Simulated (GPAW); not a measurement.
# Ti3AlN (P1) in GPAW: single point with PBE

Aim: the single point of Ti3AlN with PBE.

Program: GPAW 26.7.0. These are calculated values, not measurements. Logs are shortened: lines on timing, memory, paths and dates and some standing lists are left out, and cuts for length are marked. The log counts tension as positive stress, the text compression.

### Step 1. The cell of the first run

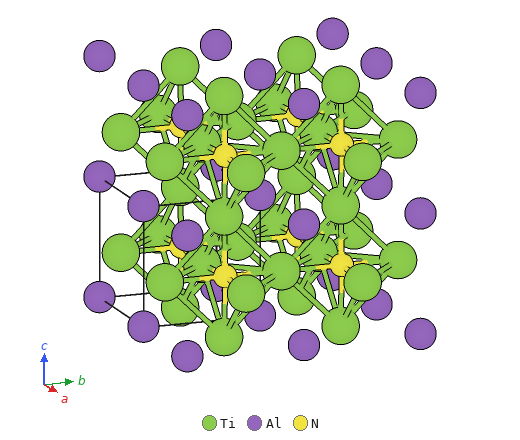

The structure, seen slightly off an axis (titanium green, aluminium purple, nitrogen yellow).

The cell comes from a database or a generator and needn't be the stable form of this composition.

### Step 2. Single point, PBE (atoms moved at random, drawn with an rms of 0.05 Å)

run.py reads:

```python
from ase.dft.bandgap import bandgap
from ase.io import read, write
from ase.units import GPa
from gpaw import GPAW, PW

atoms = read('POSCAR')

calc = GPAW(mode=PW(800),
            xc='PBE',
            kpts={'size': (7, 7, 7), 'gamma': True},
            occupations={'name': 'fermi-dirac', 'width': 0.05},
            nbands=41,
            convergence={'density': 1e-05, 'energy': 1e-05},
            maxiter=150,
            txt='gpaw.txt')
atoms.calc = calc
energy = atoms.get_potential_energy()
forces = atoms.get_forces()
stress = atoms.get_stress()
calc.write('gs.gpw')
write('result.traj', atoms)
print(f'Energy: {energy:.6f} eV')
print('Forces (eV/A):')
print(forces.round(4))
print('Stress (GPa):', (stress / GPa).round(3))
print('Fermi level:', round(calc.get_fermi_level(), 4), 'eV')
print(f'Gap: {bandgap(calc)[0]:.4f} eV, direct: {bandgap(calc, direct=True)[0]:.4f} eV')
```

POSCAR reads:

```
Ti3AlN
1.0
    4.1170085867      0.0000000000      0.0000000000
    0.0000000000      4.1170085867      0.0000000000
    0.0000000000      0.0000000000      4.1170085867
Ti Al N
3 1 1
Direct
    0.0025160000      0.4989730000      0.4817430000
    0.4919940000      0.5027150000     -0.0048490000
    0.4949080000     -0.0060890000      0.4970120000
   -0.0080310000     -0.0006710000      0.0050960000
    0.5073290000      0.5073400000      0.5035070000
```

Potentials or basis: GPAW PAW data sets (gpaw-data 1.2.1), pw.

On the command line:

```console
> OMP_NUM_THREADS=1 python run.py
```

gpaw.txt:

```text
__  _  _
 | _ |_)|_||  |
 |__||  | ||/\| - 26.7.0

Input parameters:
  mode=PW(ecut=800.0),
  convergence={'density': 1e-05, 'energy': 1e-05},
  kpts=MonkhorstPack(size=(7, 7, 7), gamma=True),
  maxiter=150,
  nbands=41,
  occupations=Occupations(name='fermi-dirac', width=0.05),
  xc=XC(name='PBE')

Diagonalizing LCAO Hamiltonian
Converting LCAO to pw mode
    .---------.
   /|         |
  / |  Ti     |
 *  |    Ti   |
 | Ti   N     |
 |  .---------Al
 | /         /
 |/         /
 *---------*

Atoms  # Å, Bohr magnetons
|   | symbol |         x |         y |         z |    initial magnetic moments |
|---|--------|-----------|-----------|-----------|-----------------------------|
| 0 |     Ti |  0.010358 |  2.054276 |  1.983340 | ( 0.0000,  0.0000,  0.0000) |
| 1 |     Ti |  2.025544 |  2.069682 | -0.019963 | ( 0.0000,  0.0000,  0.0000) |
| 2 |     Ti |  2.037540 | -0.025068 |  2.046203 | ( 0.0000,  0.0000,  0.0000) |
| 3 |     Al | -0.033064 | -0.002763 |  0.020980 | ( 0.0000,  0.0000,  0.0000) |
| 4 |      N |  2.088678 |  2.088723 |  2.072943 | ( 0.0000,  0.0000,  0.0000) |

Unit cell  # Å
| periodic |        x |        y |        z |  lengths |    angles |
|----------|----------|----------|----------|----------|-----------|
|      yes | 4.117009 | 0.000000 | 0.000000 | 4.117009 | 90.000000 |
|      yes | 0.000000 | 4.117009 | 0.000000 | 4.117009 | 90.000000 |
|      yes | 0.000000 | 0.000000 | 4.117009 | 4.117009 | 90.000000 |

Number of symmetries: 1
Symmetry operations  # r_c * U_cc + t_c -> r_c
|   | kind |            matrix            |
|---|------|------------------------------|
| 0 |  E   |  1, 0, 0,  0, 1, 0,  0, 0, 1 |

BZ-sampling:
  Number of BZ points: 343
  Number of IBZ points: 172

  Monkhorst-Pack size: [7, 7, 7]
  Monkhorst-Pack shift: [0, 0, 0]

K-points  # in reciprocal-cell coordinates
|     |                                coordinates |     weight |
|-----|--------------------------------------------|------------|
|   0 | (  0.00000000,   0.00000000,   0.00000000) | 0.00291545 |
|   1 | (  0.00000000,   0.00000000,   0.14285714) | 0.00583090 |
|   2 | (  0.00000000,   0.00000000,   0.28571429) | 0.00583090 |
|   3 | (  0.00000000,   0.00000000,   0.42857143) | 0.00583090 |
|   4 | (  0.00000000,   0.14285714,  -0.42857143) | 0.00583090 |
|   5 | (  0.00000000,   0.14285714,  -0.28571429) | 0.00583090 |
|   6 | (  0.00000000,   0.14285714,  -0.14285714) | 0.00583090 |
|   7 | (  0.00000000,   0.14285714,   0.00000000) | 0.00583090 |
|   8 | (  0.00000000,   0.14285714,   0.14285714) | 0.00583090 |
|   9 | (  0.00000000,   0.14285714,   0.28571429) | 0.00583090 |
| ... |                                            |            |
| 171 | (  0.42857143,   0.42857143,   0.42857143) | 0.00583090 |

Plane wave coefficients: 3695
Cutoff: 800.0 eV

Spin-components: 1 (collinear spins)
Bands:           41
Projectors:      28
Spin-degeneracy: 2
Datatype:        complex128

Parallelization:
  kpt:    1
  domain: 1
  band:   1

Density:
  Valence electrons: 44.0
  Components: 1
  Grid points: [27 27 27]
  Charge: 0.0  # |e|

Potential:
  Grid points: [27 27 27]

species:
  Ti:
    name:    Titanium
    Z:       22.0
    valence: 12
    core:    10
    charge:  0.0  # [|e|]
    compensation charges:
      type: gauss
      rc: 0.38  # [Å]
      lmax: 2
    cutoffs:
      filter: 2.23  # [Å]
      core: 1.02  # [Å]
    projectors
    | kind |    occ | energy [eV] | rcut [Å] |
    |------|--------|-------------|----------|
    |   3s |  2.000 |     -62.623 |    1.270 |
    |   4s |  2.000 |      -4.466 |    1.270 |
    |   3p |  6.000 |     -38.862 |    1.058 |
    |   4p |  0.000 |      -1.466 |    1.058 |
    |   3d |  2.000 |      -4.258 |    1.058 |
    |    d |        |      22.953 |    1.058 |

    Using partial waves for Ti as LCAO basis

  Al:
    name:    Aluminium
    Z:       13.0
    valence: 3
    core:    10
    charge:  0.0  # [|e|]
    compensation charges:
      type: gauss
      rc: 0.34  # [Å]
      lmax: 2
    cutoffs:
      filter: 1.91  # [Å]
      core: 2.36  # [Å]
    projectors
    | kind |    occ | energy [eV] | rcut [Å] |
    |------|--------|-------------|----------|
    |   3s |  2.000 |      -7.753 |    1.085 |
    |   3p |  1.000 |      -2.712 |    1.085 |
    |    s |        |      19.459 |    1.085 |
    |    p |        |      24.499 |    1.085 |
    |    d |        |       0.000 |    1.085 |

    Using partial waves for Al as LCAO basis

  N:
    name:    Nitrogen
    Z:       7.0
    valence: 5
    core:    2
    charge:  0.0  # [|e|]
    compensation charges:
      type: gauss
      rc: 0.18  # [Å]
      lmax: 2
    cutoffs:
      filter: 1.11  # [Å]
      core: 0.96  # [Å]
    projectors
    | kind |    occ | energy [eV] | rcut [Å] |
    |------|--------|-------------|----------|
    |   2s |  2.000 |     -18.583 |    0.603 |
    |   2p |  3.000 |      -7.089 |    0.529 |
    |    s |        |       8.629 |    0.603 |
    |    p |        |      20.123 |    0.529 |
    |    d |        |       0.000 |    0.577 |

    Using partial waves for N as LCAO basis

Reference energy: -77757.187614  # eV

eigensolver:
  PPCG
  Converge bands: occupied
  niter=2

density mixing:
  MSR1-Mixer
  Pratt-step length: 0.05
  Maximum mixing coefficient: 0.75
  Old densities: 10
  SVD Regularization: 0.005
  Good broyden scale: 1.0
  Trust region scale: 1.0
  Backstep threshold: 4.0
  History deletion threshold: 6.0
  Fourier metric: weight=20.0, sigma=0.015

occupation numbers:
  Fermi-Dirac:
    width: 0.0500  # eV

poisson solver:
  ecut: 6400.0  # eV

xc functional:
  name: PBE with 2 nearest neighbor stencil

convergence criteria:
- Maximum integral of absolute [dens]ity change: 1e-05 electrons / valence electron
- Maximum [total energy] change in last 3 cyles: 1e-05 eV / valence electron
- Maximum integral of absolute [eigenst]ate change: 4e-08 eV^2 / valence electron
maximum number of iterations: 150

SCF iterations
|iter     | |      energy | eigst |  dens |
|---------|-|-------------|-------|-------|
|iter:   1| |  -39.675874 | +0.25 |       |
|iter:   2| |  -38.824960 | -1.75 | -1.14 |
|iter:   3| |  -37.069896 | -0.74 | -1.18 |
|iter:   4| |  -36.937758 | -1.83 | -1.62 |
|iter:   5| |  -37.001528 | -2.46 | -1.73 |
|iter:   6| |  -36.908462 | -2.86 | -1.66 |
|iter:   7| |  -36.915473 | -3.27 | -2.22 |
|iter:   8| |  -36.914868 | -4.49 | -2.64 |
|iter:   9| |  -36.914526 | -4.75 | -2.83 |
|iter:  10| |  -36.914547c| -5.62 | -3.44 |
|iter:  11| |  -36.914548c| -7.07 | -4.10 |
|iter:  12| |  -36.914548c| -7.63c| -4.48 |
|iter:  13| |  -36.914548c| -8.64c| -5.33c|

Converged in 13 steps
Energy contributions relative to reference atoms: (reference = -77757.187614)

Energy contributions:
  Kinetic:          39.724552
  Coulomb:         -37.873433
  Zero:              0.096607
  External:          0.000000
  Xc:              -38.845683
  Entropy:          -0.033184
  Spinorbit:         0.000000
  ----------------------------
  Free energy:     -36.931141
  Extrapolated:    -36.914548

dipole moment: (-6.097320, 19.699892, 5.849266)  # |e|*Ang

Fermi level: 9.289
Eigenvalues  # (at kpt = [0.000, 0.000, 0.000])
| band index |      eig [eV] | occ [0-2] |
|------------|---------------|-----------|
|          0 |       -47.770 |     2.000 |
|        ... |               |           |
|         14 |         5.388 |     2.000 |
|         15 |         5.427 |     2.000 |
|         16 |         5.456 |     2.000 |
|         17 |         7.207 |     2.000 |
|         18 |         7.214 |     2.000 |
|         19 |         7.510 |     2.000 |
[... 8 lines left out ...]
|         28 |        11.417 |     0.000 |
|         29 |        11.452 |     0.000 |
|        ... |               |           |
|         40 |        21.734 |     0.000 |

No gap
No difference between direct/indirect transitions

Forces  # eV/Ang
|        x |        y |        z |
|----------|----------|----------|
|  0.01459 | -0.07007 |  0.43504 |  # Ti   0
|  0.08751 | -0.25268 |  0.41547 |  # Ti   1
| -0.06062 |  1.10911 | -0.31261 |  # Ti   2
|  0.21815 |  0.09141 | -0.22870 |  # Al   3
| -0.25991 | -0.87790 | -0.30921 |  # N    4

Stress tensor  # eV/Ang^3
|         x |         y |         z |
|-----------|-----------|-----------|
| -0.010591 |  0.001194 |  0.001703 |
|  0.001194 | -0.011856 |  0.000384 |
|  0.001703 |  0.000384 | -0.011460 |

# Writing to gs.gpw (mode='')
```

It took 7.7 min on 1 thread of Arm Neoverse V2, shared host; peak memory 0.75 GiB.

What came out:

* Free energy: -36.9311 eV
* Pressure: 1.8 GPa
* Largest force: 1.154 eV/Å
* Band gap on the k mesh: none (metal or under the smearing width)

Forces on the atoms (eV/Å):
```
Ti   0.015 -0.070  0.435
Ti   0.088 -0.253  0.415
Ti  -0.061  1.109 -0.313
Al   0.218  0.091 -0.229
N   -0.260 -0.878 -0.309
```

Levels at points of the mesh, in eV from the Fermi level:
| k point | band 20 | band 21 | band 22 | band 23 | band 24 | band 25 |
| --- | --- | --- | --- | --- | --- | --- |
| (0.00, 0.00, 0.00) | -1.78 | -1.77 | -1.72 | 1.17 | 1.22 | 1.24 |
